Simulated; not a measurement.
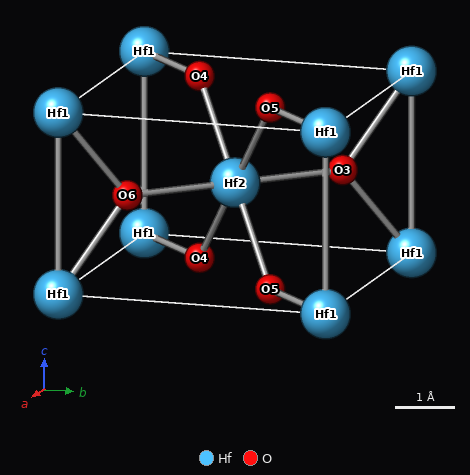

Figure 1. The input geometry of the first run (ball-and-stick view of the cell of the calculation, seen slightly off an axis; atoms are numbered from 1 in the order of the input).

**Two runs on HfO2**

System: HfO2 (6 atoms in the cell).
Method of the first run: DFT, PBEsol, plane waves, PAW, no spin polarisation.

The structure derives from a Materials Project entry. The geometry comes from this level: r2SCAN. Text and figures count atoms from 1; the logs count them from 0 in places.

## Input, the first run
```yaml
crystal:
  lattice:
    - [4.8382983968, 0.0, 0.0]
    - [0.0, 4.8382983968, 0.0]
    - [0.0, 0.0, 3.2199930757]
  atoms:
    - { symbol: Hf, position: [0.0, 0.0, 0.0] }
    - { symbol: Hf, position: [0.5, 0.5, 0.5] }
    - { symbol: O, position: [0.1949543471, 0.8050456529, 0.5] }
    - { symbol: O, position: [0.3050456529, 0.3050456529, 0.0] }
    - { symbol: O, position: [0.6949543471, 0.6949543471, 0.0] }
    - { symbol: O, position: [0.8050456529, 0.1949543471, 0.5] }
kpoints:
  mp_grid: { grid: [4, 4, 6] }
hamiltonian:
  xc: pbesol
scf:
  occupations: { method: fixed }
  n_extra_bands: 5
output:
  forces: true
  stress: true
  eigenvalues: true
```

Launched with:
```bash
dft run input.yaml --threads 4 --pin off --max-ram 4608MiB --backend cpu --events-out ev --progress --plain --runs-dir out
```

Hardware: 4 threads of Arm Neoverse N1, 60 GiB of memory available, shared host.

## Output, shortened to warnings, some set-up lines, iterations and results (the first run)
```
Basis set: ecut = 420 eV, 1487 PW (Γ), exchange–correlation on 72×72×48 points (8 copies of the dense FFT grid, shifted against one another)
Symmetry: 16 space group operations
k-points: 24 of 96
Initial density: superposition of atomic densities (neutral atoms: chi_scale 0, normalization atom), corrected by the library's trained network
[...]
SCF iter   1: F=—  HF=-33450.266219 eV  |F-HF|=—  |Δ(HF+E_count)|=         —  Δρ=1.59e-2  dr2=1.55e-1  ethr=1.77e-3  ⟨swp⟩=3.6  Hψ=3006  notcnv=0  defer=41
SCF iter   2: F=—  HF=-33450.227490 eV  |F-HF|=—  |Δ(HF+E_count)|=   3.87e-2  Δρ=2.64e-3  dr2=2.92e-3  ethr=2.04e-4  ⟨swp⟩=2.3  Hψ=1970  notcnv=0  defer=70
SCF iter   3: F=—  HF=-33450.227212 eV  |F-HF|=—  |Δ(HF+E_count)|=   2.79e-4  Δρ=1.34e-3  dr2=1.01e-3  ethr=3.84e-6  ⟨swp⟩=2.0  Hψ=1754  notcnv=0  defer=72
SCF iter   4: F=—  HF=-33450.227340 eV  |F-HF|=—  |Δ(HF+E_count)|=   1.28e-4  Δρ=5.50e-4  dr2=2.11e-4  ethr=1.33e-6  ⟨swp⟩=2.7  Hψ=2052  notcnv=0  defer=59
SCF iter   5: F=—  HF=-33450.227204 eV  |F-HF|=—  |Δ(HF+E_count)|=   1.36e-4  Δρ=1.44e-4  dr2=1.35e-5  ethr=2.77e-7  ⟨swp⟩=2.0  Hψ=1871  notcnv=0  defer=30
SCF iter   6: F=—  HF=-33450.227185 eV  |F-HF|=—  |Δ(HF+E_count)|=   1.92e-5  Δρ=2.60e-5  dr2=4.74e-7  ethr=1.78e-8  ⟨swp⟩=2.0  Hψ=1919  notcnv=0  defer=24
SCF iter   7: F=-33450.227185 eV  HF=-33450.227185 eV  |F-HF|=8.82e-9  |Δ(HF+E_count)|=   1.41e-7  Δρ=6.58e-6  dr2=3.52e-8  ethr=1.32e-10  ⟨swp⟩=10.4  Hψ=5027  notcnv=0
SCF 1 converged in 7 iterations: F = -33450.227185 eV  dr2 = 3.52e-8
SCF converged after 7 iterations
Free energy (F): -33450.227185 eV
Harris-Foulkes:  -33450.227185 eV  (|F-HF|=8.82e-9)
Internal energy: -33450.227185 eV  (E = F + TS)
E sigma→0 (E₀):  -33450.227185 eV
Fermi energy:    12.268711 eV
--- Per-component energies (eV) ---
  E_band       = -133.924220
  E_kinetic    = 1539.452995
  E_local      = -13029.736003  (includes V_loc(G=0)·N_el)
  E_nonlocal   = -2280.844687
  E_hartree    = 5921.042231
  E_xc         = -885.281811
  E_vxc        = -903.906256  (∫ρ·V_xc dr)
  E_paw        = -14223.798884  (= ΣΔE_a)
  E_vpaw       = 2699.008337  (= ΣTr[D̂ρ^β])
  E_aug_tail   = 0.009946  (compensation charges beyond the density's cutoff)
  E_ewald      = -10493.714306
  E_core_change = 2.643335  (= ΣΔE_core)
  E_smearing   = -0.000000  (= −TS)
  E_closure    = -0.000000  (closes the sum)
  Σ components = -33450.227185   (vs F -33450.227185, Δ=0.00e0)
--- Forces (eV/Å), atoms counted from 1 ---
  atom   1  Hf     0.00000000    -0.00000000    -0.00000000
  atom   2  Hf    -0.00000000    -0.00000000    -0.00000000
  atom   3  O     -0.02002953     0.02002953    -0.00000000
  atom   4  O      0.02002953     0.02002953    -0.00000000
  atom   5  O     -0.02002953    -0.02002953     0.00000000
  atom   6  O      0.02002953    -0.02002953     0.00000000
  max |Σ_I F_I| component: 6.94e-18 eV/Å
--- Stress (GPa, compression-positive) ---
       -1.264975       0.000000       0.000000
        0.000000      -1.264975       0.000000
        0.000000       0.000000      -2.097843
  P = ⅓ Tr σ = -1.5426 GPa (-15.426 kbar)
```

For the second run the input was changed thus:
```diff
-  mp_grid: { grid: [4, 4, 6] }
+  mp_grid: { grid: [3, 3, 3] }
```

How does the second run compare with the first run?

The free energy of the second run is 6.3 meV per atom higher, which measures how much it depends on this numerical setting. The number of SCF iterations is the same. The irreducible k-points go from 24 to 6.

## Output, shortened to warnings, some set-up lines, iterations and results (the second run)
```
Basis set: ecut = 420 eV, 1487 PW (Γ), exchange–correlation on 72×72×48 points (8 copies of the dense FFT grid, shifted against one another)
Symmetry: 16 space group operations
k-points: 6 of 27
Initial density: superposition of atomic densities (neutral atoms: chi_scale 0, normalization atom), corrected by the library's trained network
[...]
SCF iter   1: F=—  HF=-33450.225012 eV  |F-HF|=—  |Δ(HF+E_count)|=         —  Δρ=1.53e-2  dr2=1.41e-1  ethr=1.77e-3  ⟨swp⟩=3.8  Hψ=754  notcnv=0  defer=10
SCF iter   2: F=—  HF=-33450.189631 eV  |F-HF|=—  |Δ(HF+E_count)|=   3.54e-2  Δρ=2.55e-3  dr2=2.99e-3  ethr=1.86e-4  ⟨swp⟩=2.5  Hψ=525  notcnv=0  defer=17
SCF iter   3: F=—  HF=-33450.189374 eV  |F-HF|=—  |Δ(HF+E_count)|=   2.57e-4  Δρ=1.35e-3  dr2=1.08e-3  ethr=3.93e-6  ⟨swp⟩=2.0  Hψ=425  notcnv=0  defer=18
SCF iter   4: F=—  HF=-33450.189522 eV  |F-HF|=—  |Δ(HF+E_count)|=   1.48e-4  Δρ=5.73e-4  dr2=2.36e-4  ethr=1.42e-6  ⟨swp⟩=2.8  Hψ=548  notcnv=0  defer=14
SCF iter   5: F=—  HF=-33450.189344 eV  |F-HF|=—  |Δ(HF+E_count)|=   1.78e-4  Δρ=1.47e-4  dr2=1.50e-5  ethr=3.11e-7  ⟨swp⟩=2.0  Hψ=463  notcnv=0  defer=7
SCF iter   6: F=—  HF=-33450.189319 eV  |F-HF|=—  |Δ(HF+E_count)|=   2.54e-5  Δρ=2.46e-5  dr2=4.47e-7  ethr=1.98e-8  ⟨swp⟩=2.0  Hψ=480  notcnv=0  defer=6
SCF iter   7: F=-33450.189319 eV  HF=-33450.189319 eV  |F-HF|=1.16e-8  |Δ(HF+E_count)|=   1.32e-7  Δρ=6.28e-6  dr2=3.20e-8  ethr=1.32e-10  ⟨swp⟩=10.3  Hψ=1300  notcnv=0
SCF 1 converged in 7 iterations: F = -33450.189319 eV  dr2 = 3.20e-8
SCF converged after 7 iterations
Free energy (F): -33450.189319 eV
Harris-Foulkes:  -33450.189319 eV  (|F-HF|=1.16e-8)
Internal energy: -33450.189319 eV  (E = F + TS)
E sigma→0 (E₀):  -33450.189319 eV
Fermi energy:    12.277463 eV
--- Per-component energies (eV) ---
  E_band       = -133.843302
  E_kinetic    = 1539.460495
  E_local      = -13029.735464  (includes V_loc(G=0)·N_el)
  E_nonlocal   = -2280.822638
  E_hartree    = 5921.003445
  E_xc         = -885.235944
  E_vxc        = -903.849794  (∫ρ·V_xc dr)
  E_paw        = -14223.798193  (= ΣΔE_a)
  E_vpaw       = 2699.079966  (= ΣTr[D̂ρ^β])
  E_aug_tail   = 0.009952  (compensation charges beyond the density's cutoff)
  E_ewald      = -10493.714306
  E_core_change = 2.643335  (= ΣΔE_core)
  E_smearing   = -0.000000  (= −TS)
  E_closure    = -0.000000  (closes the sum)
  Σ components = -33450.189319   (vs F -33450.189319, Δ=0.00e0)
--- Forces (eV/Å), atoms counted from 1 ---
  atom   1  Hf     0.00000000    -0.00000000    -0.00000000
  atom   2  Hf    -0.00000000    -0.00000000    -0.00000000
  atom   3  O     -0.01654224     0.01654224    -0.00000000
  atom   4  O      0.01654224     0.01654224    -0.00000000
  atom   5  O     -0.01654224    -0.01654224     0.00000000
  atom   6  O      0.01654224    -0.01654224     0.00000000
  max |Σ_I F_I| component: 6.94e-18 eV/Å
--- Stress (GPa, compression-positive) ---
       -1.409008       0.000000       0.000000
        0.000000      -1.409008       0.000000
        0.000000       0.000000      -1.678875
  P = ⅓ Tr σ = -1.4990 GPa (-14.990 kbar)
```

## The two runs side by side

| quantity | the first run | the second run |
| --- | --- | --- |
| outcome | converged | converged |
| free energy per atom (eV) | −5575.0379 | −5575.0316 |
| gap on the mesh (eV) | 3.87 | 3.86 |
| pressure (GPa) | −1.54 | −1.50 |
| largest force (eV/Å) | 0.028 | 0.023 |
| SCF iterations | 7 | 7 |
| irreducible k-points | 24 | 6 |
| plane waves at Γ | 1487 | 1487 |
| wall time (shared host) | 2.7 s | 1.2 s |

For both runs: Spin–orbit coupling is left out, which matters for Hf. For the second run: The k-point mesh may be coarse for a cell of this size, so the results may not be converged.
